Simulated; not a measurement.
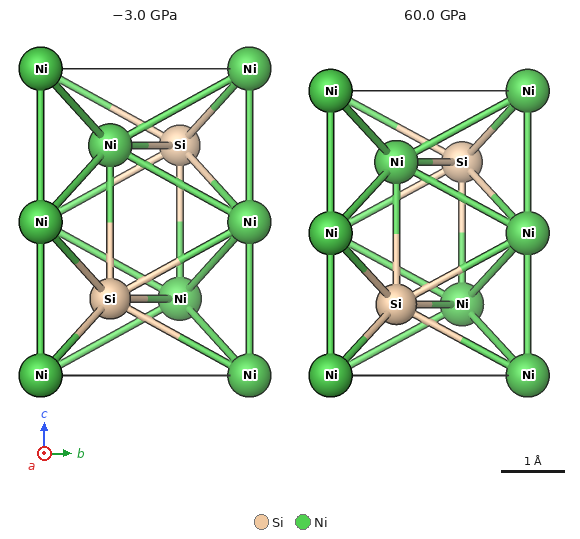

Crystalline SiNi₂ (set up in P6_3/mmc), relaxed (cell and atoms) at several target pressures. The picture shows the first and the last member. Style: ball-and-stick. Shown: the cell of the calculation, along the a axis.

Computed with an electronic-structure code: DFT PBEsol, scalar-relativistic, plane waves, PAW. Settings: plane-wave cutoff 420 eV; k-point mesh 12 × 12 × 8; occupations gaussian; smearing width 0.1 eV; no spin polarisation; cell and atoms relaxed; force threshold 0.008 eV/Å.

```csv
pressure (GPa),volume (Å³/atom),a (Å),c (Å)
−3.0,10.767,3.884,4.945
0.0,10.621,3.868,4.917
3.0,10.482,3.853,4.891
8.0,10.277,3.831,4.850
15.0,?,?,?
30.0,9.569,3.750,4.715
60.0,8.901,3.667,4.587
```

> Estimate the missing row from the others, and compare with the calculation.

Murnaghan's form V = V₀(1 + B′P/B₀)^(−1/B′), with V₀ = 10.621 Å³ from the row at zero pressure, fits the other rows with B₀ = 227 GPa and B′ = 4.29 (largest miss 0.004 Å³). At 15.0 GPa it gives 10.621 × (1 + 4.29 × 15.0/227)^(−1/4.29) = 10.021 Å³ per atom. The calculation gives 10.022 Å³/atom (a = 3.803 Å, c = 4.802 Å). The estimate is 0.001 Å³/atom too low. From the first member to the last: Ni–Ni 2.472 → 2.293 Å, Ni–Si 2.472 → 2.293 Å, Ni–Si 2.561 → 2.408 Å.

The whole series:

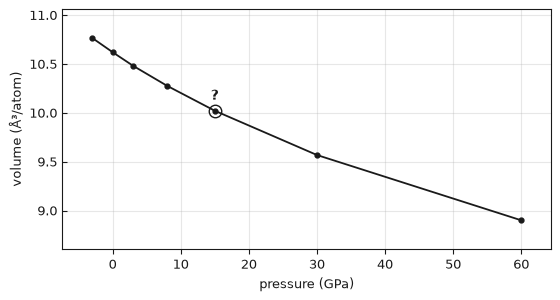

Run times: 7 of the runs behind this (inputs of 6 atoms) took 50 to 70 s of wall time each (median 52 s), on one thread of Arm Neoverse V2. For example: PBEsol cell relaxation, 70 s. Launch command: `dft run input.yaml --threads 1 --pin off --max-ram 2560MiB --backend cpu --events-out ev --progress --plain --runs-dir out`. The hosts were shared, and the program was a development build.
